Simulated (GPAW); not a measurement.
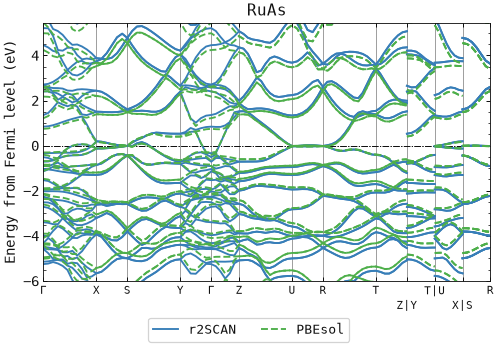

Band structures of RuAs, space group Pnma, 8 atoms in the cell (a = 5.73 Å, b = 3.34 Å, c = 6.37 Å, α = 90.00°, β = 90.00°, γ = 90.00°), by two methods on the same cell. Each is counted from its own Fermi level.

> How do the methods compare?

Both give a metal. Levels within 1 eV of the Fermi level in either run differ by 0.04 eV on average and by 0.15 eV at most (between Y and Γ). Filled levels 1 to 5 eV under it lie 0.13 eV deeper on average in r2SCAN than in PBEsol.

Settings. r2SCAN: GPAW PAW data sets (gpaw-data 1.2.1), no spin polarisation, no spin-orbit coupling, 3×5×3 k mesh, 600 eV cutoff, Fermi-Dirac smearing of 0.05 eV (GPAW 26.7.0). PBEsol: PAW data sets generated in the run's folder for this functional, no spin polarisation, no spin-orbit coupling, 3×5×3 k mesh, 600 eV cutoff, Fermi-Dirac smearing of 0.05 eV (GPAW).

In reduced coordinates of the cell that was run, X is (0, −0.5, 0), S is (−0.5, −0.5, 0), Y is (−0.5, 0, 0), Z is (0, 0, −0.5), U is (0, −0.5, −0.5), R is (−0.5, −0.5, −0.5) and T is (−0.5, 0, −0.5). The cell is at −4 GPa in PBEsol and −0 GPa in r2SCAN. The k mesh is coarse, so the values aren't converged. Spin-orbit coupling is left out, which matters for As. The cell is a database's computed one. r2SCAN: the PAW data sets were made with another functional.

Wall times with 8 atoms in the input: PBEsol band structure, 11 min on one thread of Arm Neoverse V1; r2SCAN band structure, 21 min on one thread of Arm Neoverse V2. The times give a sense of scale, and aren't a controlled comparison. The hosts were shared with other jobs.
